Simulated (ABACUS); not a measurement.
# Band-structure run of ZrSe$_{2}$ (part 1 of 2)

System: ZrSe$_{2}$ (3 atoms in the cell).
Method: Kohn-Sham DFT of a periodic cell, PBE, SPMS ONCV 1.0 PBE, no spin polarisation (ABACUS 3.10.1).

The structure derives from an entry of the Crystallography Open Database. It belongs to a series of runs on one base structure; here: bands on the converged density.

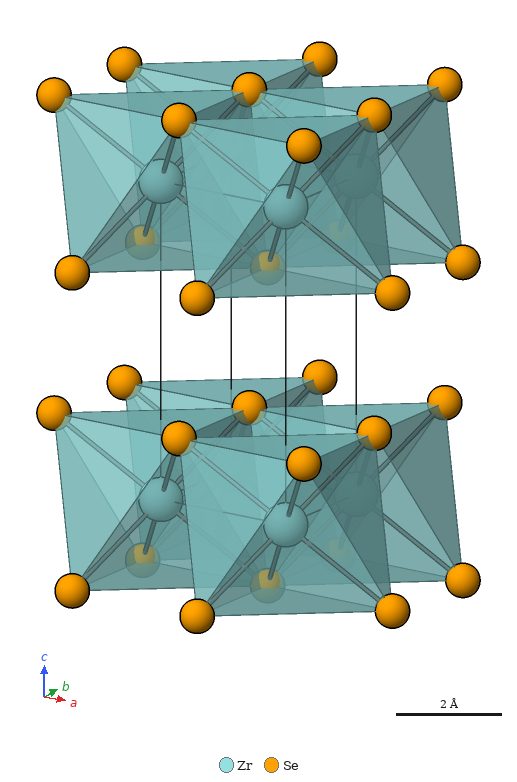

Figure 1. The structure as given in the input (polyhedral view of the cell of the calculation, seen slightly off an axis; polyhedra are completed across the faces of the cell).

### Key numbers

| quantity | value |
| --- | --- |
| outcome | converged |
| space group (tolerance 0.01 Å) | P-3m1 (164) |
| electrons treated | 44 |
| Fermi energy of the self-consistent step | 9.579 eV |
| gap on the band path | 0.35 eV |
| hardware | 4 threads of AMD EPYC (Zen 5), 16 GiB of memory available, shared host |

Points of doubt noted for this run: home made orbitals.

### The input
```
INPUT_PARAMETERS
suffix              ZrSe2
calculation         nscf
basis_type          lcao
pseudo_dir          ./
orbital_dir         ./
symmetry            -1
dft_functional      pbe
ecutwfc             100.0
pseudo_rcut         10
nspin               1
nbands              33
ks_solver           genelpa
smearing_method     fd
smearing_sigma      0.00367493
scf_thr             1e-07
scf_nmax            100
mixing_type         broyden
mixing_beta         0.7
init_chg            file
out_band            1
```

### File STRU
```
ATOMIC_SPECIES
Zr 91.2240 40_Zr_12_2.0_2.5_pbe_n_v1.0.upf
Se 78.9710 34_Se_16_1.9_2.1_pbe_n_v1.0.upf

NUMERICAL_ORBITAL
Zr_confined-atom_8au_4s3p3d1f.orb
Se_confined-atom_7au_3s3p3d1f.orb

LATTICE_CONSTANT
1.8897261246

LATTICE_VECTORS
3.7980000000 0.0000000000 0.0000000000
-1.8990000000 3.2891644836 0.0000000000
0.0000000000 0.0000000000 6.1920000000

ATOMIC_POSITIONS
Direct

Zr
0.0
1
0.0000000000 0.0000000000 0.0000000000 1 1 1

Se
0.0
2
0.6666666667 0.3333333333 0.7500000000 1 1 1
0.3333333333 0.6666666667 0.2500000000 1 1 1
```

### File KPT
```
K_POINTS
12
Line
0.00000000 0.00000000 0.00000000 10 // G
0.50000000 0.00000000 0.00000000 10 // M
0.33333333 0.33333333 0.00000000 10 // K
0.00000000 0.00000000 0.00000000 10 // G
0.00000000 0.00000000 0.50000000 10 // A
0.50000000 0.00000000 0.50000000 10 // L
0.33333333 0.33333333 0.50000000 10 // H
0.00000000 0.00000000 0.50000000 1 // A
0.50000000 0.00000000 0.50000000 10 // L
0.50000000 0.00000000 0.00000000 1 // M
0.33333333 0.33333333 0.00000000 10 // K
0.33333333 0.33333333 0.50000000 1 // H
```

Launched with:
```bash
OMP_NUM_THREADS=1 mpirun -np 4 abacus > log
```

### Log
```
ABACUS v3.10.1

               Atomic-orbital Based Ab-initio Computation at UStc

 ------------------------------------------------------------------------------------

 READING GENERAL INFORMATION
                           global_out_dir = OUT.ZrSe2/
                           global_in_card = INPUT
                               pseudo_dir = ./
                              orbital_dir = ./
                                    DSIZE = 4
                                    GSIZE = 1

 READING UNITCELL INFORMATION
                                    ntype = 2
                  lattice constant (Bohr) = 1.88973
              lattice constant (Angstrom) = 1

 READING ATOM TYPE 1
                               atom label = Zr
                      L=0, number of zeta = 4
                      L=1, number of zeta = 3
                      L=2, number of zeta = 3
                      L=3, number of zeta = 1
             number of atom for this type = 1

 READING ATOM TYPE 2
                               atom label = Se
                      L=0, number of zeta = 3
                      L=1, number of zeta = 3
                      L=2, number of zeta = 3
                      L=3, number of zeta = 1
             number of atom for this type = 2

                        TOTAL ATOM NUMBER = 3
DIRECT COORDINATES
    atom                   x                   y                   z     mag                  vx                  vy                  vz
taud_Zr1            0.0000000000        0.0000000000        0.0000000000  0.0000        0.0000000000        0.0000000000        0.0000000000
taud_Se1            0.6666666667        0.3333333333        0.7500000000  0.0000        0.0000000000        0.0000000000        0.0000000000
taud_Se2            0.3333333333        0.6666666667        0.2500000000  0.0000        0.0000000000        0.0000000000        0.0000000000

                          Volume (Bohr^3) = 521.997
                             Volume (A^3) = 77.3519

 Lattice vectors: (Cartesian coordinate: in unit of a_0)
               +3.798                  +0                  +0
               -1.899            +3.28916                  +0
                   +0                  +0              +6.192
 Reciprocal vectors: (Cartesian coordinate: in unit of 2 pi/a_0)
            +0.263296           +0.152014                  -0
                   -0           +0.304029                  -0
                   +0                  -0           +0.161499
 The esolver type has been set to : ksdft_lcao

                PAO radial cut off (Bohr) = 10

 Read in pseudopotential file is 40_Zr_12_2.0_2.5_pbe_n_v1.0.upf
                     pseudopotential type = NC
          exchange-correlation functional = PBE
                 nonlocal core correction = 1
                        valence electrons = 12
                                     lmax = 2
                           number of zeta = 4
                     number of projectors = 6
                           L of projector = 0
                           L of projector = 0
                           L of projector = 1
                           L of projector = 1
                           L of projector = 2
                           L of projector = 2
                PAO radial cut off (Bohr) = 10

 Read in pseudopotential file is 34_Se_16_1.9_2.1_pbe_n_v1.0.upf
                     pseudopotential type = NC
          exchange-correlation functional = PBE
                 nonlocal core correction = 1
                        valence electrons = 16
                                     lmax = 2
                           number of zeta = 3
                     number of projectors = 6
                           L of projector = 0
                           L of projector = 0
                           L of projector = 1
                           L of projector = 1
                           L of projector = 2
                           L of projector = 2
     initial pseudo atomic orbital number = 28

 SETUP THE ELECTRONS NUMBER
            electron number of element Zr = 12
      total electron number of element Zr = 12
            electron number of element Se = 16
      total electron number of element Se = 32
            AUTOSET number of electrons:  = 44
                           occupied bands = 22
                                   NLOCAL = 103
                                   NBANDS = 33
                                   NBANDS = 33
                                   NLOCAL = 103

%%%%%%%%%%%%%%%%%%%%%%%%%%%%%%%%%%%%%%%%%%%%%%%%%%%%%%%%%%%%%%%%%%%%%%%%%%%%%%%%%%%%%%%%%%%%%%%%%%%%%%%%%%
 Warning: the number of valence electrons in pseudopotential > 4 for Zr: [Kr] 4d2 5s2
 Warning: the number of valence electrons in pseudopotential > 6 for Se: [Ar] 3d10 4s2 4p4
 Pseudopotentials with additional electrons can yield (more) accurate outcomes, but may be less efficient.
 If you're confident that your chosen pseudopotential is appropriate, you can safely ignore this warning.
%%%%%%%%%%%%%%%%%%%%%%%%%%%%%%%%%%%%%%%%%%%%%%%%%%%%%%%%%%%%%%%%%%%%%%%%%%%%%%%%%%%%%%%%%%%%%%%%%%%%%%%%%%

 SETUP THE PLANE WAVE BASIS
 energy cutoff for charge/potential (unit:Ry) = 400
            fft grid for charge/potential = [ 45, 45, 75 ]
                        fft grid division = [ 5, 5, 5 ]
        big fft grid for charge/potential = [ 9, 9, 15 ]
                                     nbxx = 324
                                     nrxx = 40500

 SETUP PLANE WAVES FOR CHARGE/POTENTIAL
                    number of plane waves = 70503
                         number of sticks = 1417

 PARALLEL PW FOR CHARGE/POTENTIAL
     PROC   COLUMNS(POT)             PW
        1            354          17628
        2            355          17629
        3            354          17624
        4            354          17622
 --------------- sum -------------------
        4           1417          70503
                            number of |g| = 3048
                                  max |g| = 36.1805
                                  min |g| = 0

----------- Double Check Mixing Parameters Begin ------------
mixing_type: broyden
mixing_beta: 0.7
mixing_gg0: 1
mixing_gg0_min: 0.1
mixing_ndim: 8
----------- Double Check Mixing Parameters End ------------

 SETUP K-POINTS
                                    nspin = 1
                                   nkstot = 93
K-POINTS DIRECT COORDINATES
 KPOINTS    DIRECT_X    DIRECT_Y    DIRECT_Z  WEIGHT
       1  0.00000000  0.00000000  0.00000000  1.0000
       2  0.05000000  0.00000000  0.00000000  1.0000
       3  0.10000000  0.00000000  0.00000000  1.0000
       4  0.15000000  0.00000000  0.00000000  1.0000
       5  0.20000000  0.00000000  0.00000000  1.0000
       6  0.25000000  0.00000000  0.00000000  1.0000
       7  0.30000000  0.00000000  0.00000000  1.0000
       8  0.35000000  0.00000000  0.00000000  1.0000
       9  0.40000000  0.00000000  0.00000000  1.0000
      10  0.45000000  0.00000000  0.00000000  1.0000
      11  0.50000000  0.00000000  0.00000000  1.0000
      12  0.48333333  0.03333333  0.00000000  1.0000
      13  0.46666667  0.06666667  0.00000000  1.0000
      14  0.45000000  0.10000000  0.00000000  1.0000
      15  0.43333333  0.13333333  0.00000000  1.0000
      16  0.41666666  0.16666666  0.00000000  1.0000
      17  0.40000000  0.20000000  0.00000000  1.0000
      18  0.38333333  0.23333333  0.00000000  1.0000
      19  0.36666666  0.26666666  0.00000000  1.0000
      20  0.35000000  0.30000000  0.00000000  1.0000
      21  0.33333333  0.33333333  0.00000000  1.0000
      22  0.30000000  0.30000000  0.00000000  1.0000
      23  0.26666666  0.26666666  0.00000000  1.0000
      24  0.23333333  0.23333333  0.00000000  1.0000
      25  0.20000000  0.20000000  0.00000000  1.0000
      26  0.16666666  0.16666666  0.00000000  1.0000
      27  0.13333333  0.13333333  0.00000000  1.0000
      28  0.10000000  0.10000000  0.00000000  1.0000
      29  0.06666667  0.06666667  0.00000000  1.0000
      30  0.03333333  0.03333333  0.00000000  1.0000
[... 63 further k points ...]

           k-point number in this process = 93
       minimum distributed K point number = 93

[... K-POINTS CARTESIAN COORDINATES: 93 rows ...]

[... K-POINTS DIRECT COORDINATES: 93 rows ...]

 SETUP PLANE WAVES FOR WAVE FUNCTIONS
     energy cutoff for wavefunc (unit:Ry) = 100
              fft grid for wave functions = [ 45, 45, 75 ]
                    number of plane waves = 10599
                         number of sticks = 397

 PARALLEL PW FOR WAVE FUNCTIONS
     PROC   COLUMNS(POT)             PW
        1             99           2649
        2             99           2649
        3            100           2652
        4             99           2649
 --------------- sum -------------------
        4            397          10599

 SET NONLOCAL PSEUDOPOTENTIAL PROJECTORS
 SET NONLOCAL PSEUDOPOTENTIAL PROJECTORS
 max number of nonlocal projetors among all species is 6

 -------------------------------------------
 NONSELF-CONSISTENT
 -------------------------------------------

 SETUP SEARCHING RADIUS FOR PROGRAM TO SEARCH ADJACENT ATOMS
                  longest orb rcut (Bohr) = 8
   longest nonlocal projector rcut (Bohr) = 2.54
                     search radius (Bohr) = 21.1
              searching radius is (Bohr)) = 21.1
         searching radius unit is (Bohr)) = 1.89
                         PeriodicBoundary = 1
                        Radius(unit:lat0) = 11.2
                                   glayer = [ 5, 5, 3 ]
                             glayer_minus = [ 4, 4, 2 ]

Find the coordinate range of the input atom(unit:lat0).
                                  min_tau = [ -22.8, -13.2, -12.4 ]
                                  max_tau = [ 24.7, 15.3, 17 ]
                                BoxNumber = [ 9, 9, 5 ]
```
